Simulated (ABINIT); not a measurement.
# BeTe (F-43m) in ABINIT: convergence with tolvrs

Aim: find how far tolvrs must go before the results for BeTe settle, at r2SCAN. This setting moves, with any that are tied to it; all else stays.

Everything below comes from runs of ABINIT 10.8.3 (patched build). Logs are shortened: lines on timing, memory, paths and dates and some standing lists are left out, and cuts for length are marked. The log counts tension as positive stress, the text compression.

### Step 1. The structure

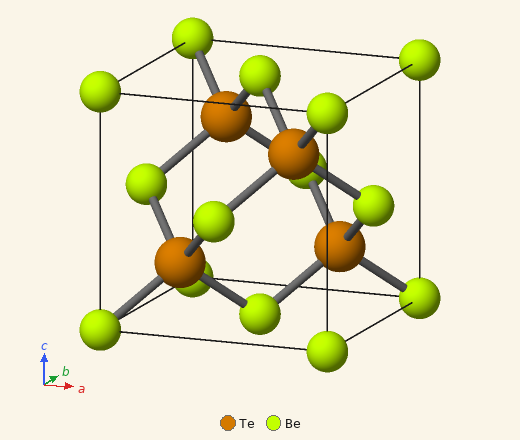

The structure, seen slightly off an axis (tellurium orange, beryllium green).

### Step 2. With tolvrs 0.01

File run.abi:

```
pp_dirpath "./"
pseudos "Te_ONCV_PBE-1.2.upf, Be_ONCV_PBE-1.2.upf"

acell 7.4027593915 7.4027593915 7.4027593915
rprim
     0.0000000000     0.7071067812     0.7071067812
     0.7071067812     0.0000000000     0.7071067812
     0.7071067812     0.7071067812     0.0000000000
ntypat 2
znucl 52 4
natom 2
typat 1 2
xred
     0.7500000000     0.7500000000     0.7500000000
     0.0000000000     0.0000000000     0.0000000000

ecut 979.609905 eV

kptopt 1
ngkpt 8 8 8
nshiftk 1
shiftk 0.0 0.0 0.0

ixc -497498
usekden 1

nband 14
occopt 4
tsmear 0.1 eV

nstep 100
tolvrs 0.01

iomode 3
prtwf 0
prtden 0
prteig 0
prtebands 0
enunit 1
```

Potentials or basis: SG15 NC PBE v1.2.

On the command line:

```
abinit run.abi > log 2>&1
```

Run time: 58 s. Hardware: 1 thread of Arm Neoverse V1, shared host; peak memory 0.09 GiB.

Results (log left out):

```
Free energy                                           : -2729.8668 eV
Pressure                                              : 3.2 GPa
Band gap on the k mesh                                : 2.37 eV, indirect (least direct gap 4.19 eV)
Valence electrons inside the program's atomic spheres : Te 12.03; Be 3.02
```

### Step 3. With tolvrs 0.001

Changes to run.abi since step 2:

```diff
@@ -31,3 +31,3 @@
 nstep 100
-tolvrs 0.01
+tolvrs 0.001
```

Potentials or basis: SG15 NC PBE v1.2.

On the command line:

```
abinit run.abi > log 2>&1
```

It took 68 s on 1 thread of Arm Neoverse V1, shared host; peak memory 0.09 GiB.

The run converged. Its results:

| Item | Value |
| --- | --- |
| Free energy | -2729.8668 eV |
| Pressure | 3.4 GPa |
| Band gap on the k mesh | 2.37 eV, indirect (least direct gap 4.19 eV) |
| Valence electrons inside the program's atomic spheres | Te 12.03; Be 3.02 |

### Step 4. With tolvrs 0.0001

Changes to run.abi since step 3:

```diff
@@ -31,3 +31,3 @@
 nstep 100
-tolvrs 0.001
+tolvrs 0.0001
```

On the command line:

```
abinit run.abi > log 2>&1
```

It took 77 s on 1 thread of Arm Neoverse V1, shared host; peak memory 0.09 GiB.

The run converged. Its results:

```
Free energy                                           : -2729.8668 eV
Pressure                                              : 3.3 GPa
Band gap on the k mesh                                : 2.37 eV, indirect (least direct gap 4.19 eV)
Valence electrons inside the program's atomic spheres : Te 12.03; Be 3.02
```

### Step 5. With tolvrs 1e-05

Changes to run.abi since step 4:

```diff
@@ -31,3 +31,3 @@
 nstep 100
-tolvrs 0.0001
+tolvrs 1.0e-5
```

On the command line:

```
abinit run.abi > log 2>&1
```

It took 77 s on 1 thread of Arm Neoverse V1, shared host; peak memory 0.09 GiB.

The run converged. Its results:

```
Free energy                                           : -2729.8668 eV
Pressure                                              : 3.3 GPa
Band gap on the k mesh                                : 2.37 eV, indirect (least direct gap 4.19 eV)
Valence electrons inside the program's atomic spheres : Te 12.03; Be 3.02
```

### Step 6. With tolvrs 1e-06

Changes to run.abi since step 5:

```diff
@@ -31,3 +31,3 @@
 nstep 100
-tolvrs 1.0e-5
+tolvrs 1.0e-6
```

Potentials or basis: SG15 NC PBE v1.2.

On the command line:

```
abinit run.abi > log 2>&1
```

Run time: 87 s. Hardware: 1 thread of Arm Neoverse V1, shared host; peak memory 0.09 GiB.

Results (log left out):

```
Free energy                                           : -2729.8668 eV
Pressure                                              : 3.3 GPa
Band gap on the k mesh                                : 2.37 eV, indirect (least direct gap 4.19 eV)
Valence electrons inside the program's atomic spheres : Te 12.03; Be 3.02
```

### Step 7. With tolvrs 1e-08

Changes to run.abi since step 6:

```diff
@@ -31,3 +31,3 @@
 nstep 100
-tolvrs 1.0e-6
+tolvrs 1.0e-8
```

On the command line:

```
abinit run.abi > log 2>&1
```

Run time: 1.7 min. Hardware: 1 thread of Arm Neoverse V1, shared host; peak memory 0.09 GiB.

Results (log left out):

```yaml
Free_energy: -2729.8668 eV
Pressure: 3.3 GPa
Band_gap_on_the_k_mesh: 2.37 eV, indirect (least direct gap 4.19 eV)
Valence_electrons_inside_the_program's_atomic_spheres: Te 12.03; Be 3.02
```

### Step 8. With tolvrs 1e-10

Changes to run.abi since step 7:

```diff
@@ -31,3 +31,3 @@
 nstep 100
-tolvrs 1.0e-8
+tolvrs 1.0e-10
```

On the command line:

```
abinit run.abi > log 2>&1
```

It took 1.9 min on 1 thread of Arm Neoverse V1, shared host; peak memory 0.09 GiB.

Results (log left out):

```
Free energy                                           : -2729.8668 eV
Pressure                                              : 3.3 GPa
Band gap on the k mesh                                : 2.37 eV, indirect (least direct gap 4.19 eV)
Valence electrons inside the program's atomic spheres : Te 12.03; Be 3.02
```

### Step 9. With tolvrs 1e-13

Changes to run.abi since step 8:

```diff
@@ -31,3 +31,3 @@
 nstep 100
-tolvrs 1.0e-10
+tolvrs 1.0e-13
```

Potentials or basis: SG15 NC PBE v1.2.

On the command line:

```
abinit run.abi > log 2>&1
```

run.abo:

```text
.Version 10.8.3 of ABINIT
 Symmetries : space group F-4 3 m (#216); Bravais cF (face-center cubic)
================================================================================
 Values of the parameters that define the memory need of the present run
     intxc =       0    ionmov =       0      iscf =       7    lmnmax =       6
     lnmax =       6     mgfft =      40  mpssoang =       3    mqgrid =    3001
     natom =       2  nloc_mem =       1    nspden =       1   nspinor =       1
    nsppol =       1      nsym =      24    n1xccc =       0    ntypat =       2
    occopt =       4   xclevel =       2
       mpw =        2996          nfft =       64000          nkpt =          29
================================================================================
================================================================================

--------------------------------------------------------------------------------
------------- Echo of variables that govern the present computation ------------
--------------------------------------------------------------------------------
 -outvars: echo values of preprocessed input variables --------
            acell      7.4027593915E+00  7.4027593915E+00  7.4027593915E+00 Bohr
              amu      1.27600000E+02  9.01218200E+00
             ecut      3.60000000E+01 Hartree
           enunit           1
              ixc     -497498
         kptrlatt        8    0    0      0    8    0      0    0    8
          kptrlen      5.92220751E+01
            natom           2
            nband          14
            ngfft          40      40      40
             nkpt          29
            nstep         100
             nsym          24
           ntypat           2
           occopt           4
           prtden           0
        prtebands           0
           prteig           0
          prtkden           1
            prtwf           0
            rprim      0.0000000000E+00  7.0710678120E-01  7.0710678120E-01
                       7.0710678120E-01  0.0000000000E+00  7.0710678120E-01
                       7.0710678120E-01  7.0710678120E-01  0.0000000000E+00
          spgroup         216
           tolvrs      1.00000000E-13
           tsmear      3.67493222E-03 Hartree
            typat      1  2
          usekden           1
           xangst      4.1549999973E+00  4.1549999973E+00  4.1549999973E+00
                       0.0000000000E+00  0.0000000000E+00  0.0000000000E+00
            xcart      7.8518120480E+00  7.8518120480E+00  7.8518120480E+00
                       0.0000000000E+00  0.0000000000E+00  0.0000000000E+00
             xred      7.5000000000E-01  7.5000000000E-01  7.5000000000E-01
                       0.0000000000E+00  0.0000000000E+00  0.0000000000E+00
            znucl       52.00000    4.00000

================================================================================

 chkinp: Checking input parameters for consistency.

================================================================================
[... 90 lines left out ...]
- [  0.0000E+00,   0.0000E+00,   0.0000E+00, Be]
cartesian_forces: # hartree/bohr
- [ -2.00937287E-31,  -2.00937287E-31,   6.02811861E-31, ]
- [  2.00937287E-31,   2.00937287E-31,  -6.02811861E-31, ]
force_length_stats: {min:   6.66433587E-31, max:   6.66433587E-31, mean:   6.66433587E-31, }
...

 Integrated electronic density in atomic spheres:
 ------------------------------------------------
 Atom  Sphere_radius  Integrated_density
    1        2.00000         12.03381635
    2        2.00000          3.01527984
================================================================================

 ----iterations are completed or convergence reached----

 Mean square residual over all n,k,spin=   13.331E-13; max=  30.084E-11
 reduced coordinates (array xred) for    2 atoms
       0.750000000000      0.750000000000      0.750000000000
       0.000000000000      0.000000000000      0.000000000000
 rms dE/dt=  2.9750E-30; max dE/dt=  4.2073E-30; dE/dt below (all hartree)
    1      -0.000000000000     -0.000000000000      0.000000000000
    2       0.000000000000      0.000000000000      0.000000000000

 cartesian coordinates (angstrom) at end:
    1      4.15499999726713     4.15499999726713     4.15499999726713
    2      0.00000000000000     0.00000000000000     0.00000000000000

 cartesian forces (hartree/bohr) at end:
    1     -0.00000000000000    -0.00000000000000     0.00000000000000
    2      0.00000000000000     0.00000000000000    -0.00000000000000
 frms,max,avg= 3.8476561E-31 6.0281186E-31   0.000E+00  0.000E+00  0.000E+00 h/b

 cartesian forces (eV/Angstrom) at end:
    1     -0.00000000000000    -0.00000000000000     0.00000000000000
    2      0.00000000000000     0.00000000000000    -0.00000000000000
 frms,max,avg= 1.9785443E-29 3.0997832E-29   0.000E+00  0.000E+00  0.000E+00 e/A
 length scales=  7.402759391500  7.402759391500  7.402759391500 bohr
              =  3.917371565122  3.917371565122  3.917371565122 angstroms
 Fermi (or HOMO) energy (eV) =   4.77874   Average Vxc (eV)= -10.32035
 Eigenvalues (   eV  ) for nkpt=  29  k points:
 kpt#   1, nband= 14, wtk=  0.00195, kpt=  0.0000  0.0000  0.0000 (reduced coord)
 -98.07752  -31.90661  -31.90661  -31.90661  -31.87786  -31.87786   -9.31558    3.86973
   3.86973    3.86973    8.06384    8.06384    8.06384    8.64297
 prteigrs : prtvol=0 or 1, do not print more k-points.

--- !EnergyTerms
iteration_state     : {dtset: 1, }
comment             : Components of total free energy in Hartree
kinetic             :  4.98207056407451E+01
hartree             :  2.41623254647146E+01
xc                  : -1.09872821318471E+01
Ewald energy        : -6.44626813565934E+01
psp_core            :  3.52801311334256E+00
local_psp           : -6.80924600064703E+01
non_local_psp       : -3.42893759686528E+01
internal            : -1.00320755244761E+02
'-kT*entropy'       :  1.20881123003745E-15
total_energy        : -1.00320755244761E+02
total_energy_eV     : -2.72986681945373E+03
band_energy         : -1.93293515596975E+01
...

 Cartesian components of stress tensor (hartree/bohr^3)
  sigma(1 1)= -1.12966443E-04  sigma(3 2)=  0.00000000E+00
  sigma(2 2)= -1.12966443E-04  sigma(3 1)=  0.00000000E+00
  sigma(3 3)= -1.12966443E-04  sigma(2 1)=  0.00000000E+00

-Cartesian components of stress tensor (GPa)         [Pressure=  3.3236E+00 GPa]
- sigma(1 1)= -3.32358750E+00  sigma(3 2)=  0.00000000E+00
- sigma(2 2)= -3.32358750E+00  sigma(3 1)=  0.00000000E+00
- sigma(3 3)= -3.32358750E+00  sigma(2 1)=  0.00000000E+00

== END DATASET(S) ==============================================================
================================================================================

 -outvars: echo values of variables after computation  --------
            acell      7.4027593915E+00  7.4027593915E+00  7.4027593915E+00 Bohr
           etotal     -1.0032075524E+02
            fcart     -2.0093728693E-31 -2.0093728693E-31  6.0281186080E-31
                       2.0093728693E-31  2.0093728693E-31 -6.0281186080E-31
            rprim      0.0000000000E+00  7.0710678120E-01  7.0710678120E-01
                       7.0710678120E-01  0.0000000000E+00  7.0710678120E-01
                       7.0710678120E-01  7.0710678120E-01  0.0000000000E+00
           strten     -1.1296644287E-04 -1.1296644287E-04 -1.1296644287E-04
                       0.0000000000E+00  0.0000000000E+00  0.0000000000E+00
           xangst      4.1549999973E+00  4.1549999973E+00  4.1549999973E+00
                       0.0000000000E+00  0.0000000000E+00  0.0000000000E+00
             xred      7.5000000000E-01  7.5000000000E-01  7.5000000000E-01
                       0.0000000000E+00  0.0000000000E+00  0.0000000000E+00
 Calculation completed.
```

Run time: 2 min. Hardware: 1 thread of Arm Neoverse V1, shared host; peak memory 0.09 GiB.

Results:

```
Free energy                                           : -2729.8668 eV
Pressure                                              : 3.3 GPa
Band gap on the k mesh                                : 2.37 eV, indirect (least direct gap 4.19 eV)
Valence electrons inside the program's atomic spheres : Te 12.03; Be 3.02
```

### Step 10. Result

| tolvrs | energy less the tightest run (meV/atom) | pressure (GPa) | SCF cycles | CPU time (s) | peak memory (GiB) |
| --- | --- | --- | --- | --- | --- |
| 0.01 | 0.00 | 3.17 | 4 | 58 | 0.09 |
| 0.001 | 0.00 | 3.36 | 5 | 68 | 0.09 |
| 0.0001 | 0.00 | 3.31 | 6 | 77 | 0.09 |
| 1e-05 | 0.00 | 3.31 | 6 | 77 | 0.09 |
| 1e-06 | 0.00 | 3.32 | 7 | 87 | 0.09 |
| 1e-08 | 0.00 | 3.32 | 9 | 100 | 0.09 |
| 1e-10 | 0.00 | 3.32 | 10 | 110 | 0.09 |
| 1e-13 | 0.00 | 3.32 | 11 | 120 | 0.09 |

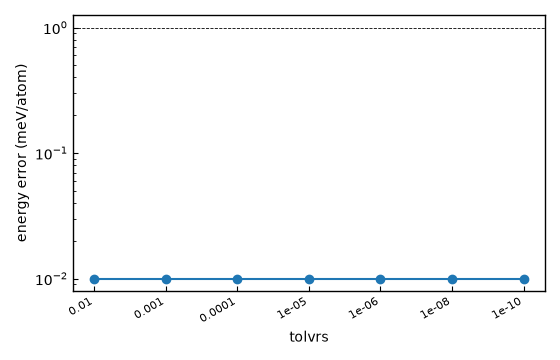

Size of the energy error against the tightest run, which is left out; errors under 0.01 meV/atom are drawn at 0.01, and the dashed line marks 1 meV/atom.

Against the tightest run, the energy stays within 1 meV/atom from 0.01 on; the pressure stays within 0.1 GPa from 0.001 on. The tightest run that finished is the yardstick and may itself not be fully converged.

Caveats: the potentials were made for another functional, which shifts forces and pressure; spin-orbit coupling is left out, which moves the levels of the heavy elements.
